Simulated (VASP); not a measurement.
The cell of Rb2IrF6 (P-3m1, No. 164). Origin of the cell: an entry of the Crystallography Open Database, as set up for an electronic-structure calculation.

Space group P-3m1 (No. 164). a = 5.972 Å, b = 5.972 Å, c = 4.794 Å, α = 90.00°, β = 90.00°, γ = 120.00°
| atom | site | symmetry | x | y | z |
| --- | --- | --- | --- | --- | --- |
| Ir | 1b | -3m. | 0.0000 | 0.0000 | 0.5000 |
| Rb | 2d | 3m. | 0.3333 | 0.6667 | 0.7966 |
| F | 6i | .m. | 0.8435 | 0.1565 | 0.7202 |

At each point the valence sum V of a Rb+ ion is computed from the anions within 5 Å (s = exp((R0 − d)/b), R0 fitted to published crystal structures with b = 0.37 Å; R0: Rb+–F 2.113 Å). Points too close to the other cations are excluded (2.8 Å from Ir). The other Rb+ ions are ignored. This is an empirical screen for pathways, not an energy calculation.

### Along which directions could Rb+ move by this screen (counting the regions that come within 0.6 Å of a Rb site)?

No path opens below 0.7 v.u. These are grid estimates, good to about 0.1 v.u.

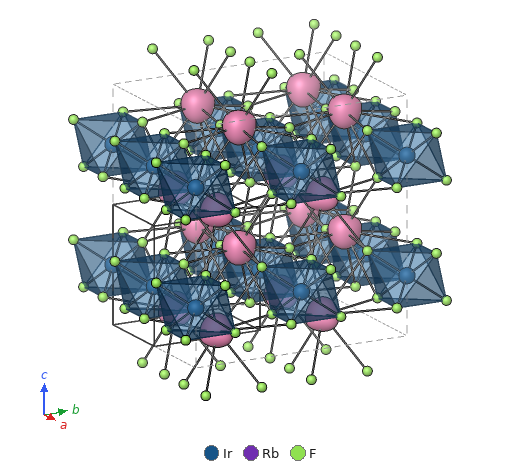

Bond-valence mismatch map for Rb+ in Rb2IrF6 (P-3m1): the pink surface encloses the points where |V − 1| < 0.6 v.u. (2×2×2 cells, view slightly off an axis). Pale faces close the region where the drawn box cuts it.

### What is the valence sum at the Rb sites themselves?

1.06 v.u., against the formal 1.

The PBE single point behind this (9 atoms in its input) needed 78 s of wall time on one MPI rank of Intel Xeon 6975P-C (Granite Rapids). Launch command: `mpirun -np 1 vasp_std > vasp.out`. The host was shared with other jobs.
